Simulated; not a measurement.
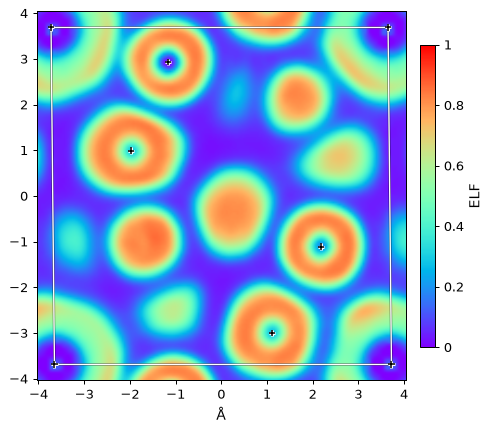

The electron localisation function on a plane through atoms (crosses mark nuclei in the plane).

The calculation used DFT PBE, scalar-relativistic, plane waves, PAW.

Candidates:
A. In$_{2}$O$_{3}$, a = 5.58 Å, b = 5.58 Å, c = 14.76 Å, α = 90.00°, β = 90.00°, γ = 120.00°. Space group R-3c; a structure from a database of computed crystals, not necessarily the ambient phase.
B. Zr$_{8}$TeO$_{15}$ (cell with a defect), a = 6.82 Å, b = 7.38 Å, c = 7.38 Å, α = 90.58°, β = 116.25°, γ = 116.25°. 

**Which system is this?**

Candidate B: Zr$_{8}$TeO$_{15}$ on the (100) plane of the calculation cell, which holds Zr, Te and O.

Wall-clock times: PBE cell relaxation (10 atoms), 18 s; PBE relaxation (24 atoms), 77 s. They ran on 8 threads of Arm Neoverse V1. This isn't a like-for-like benchmark. The hosts were shared with other jobs. The program was a development build.
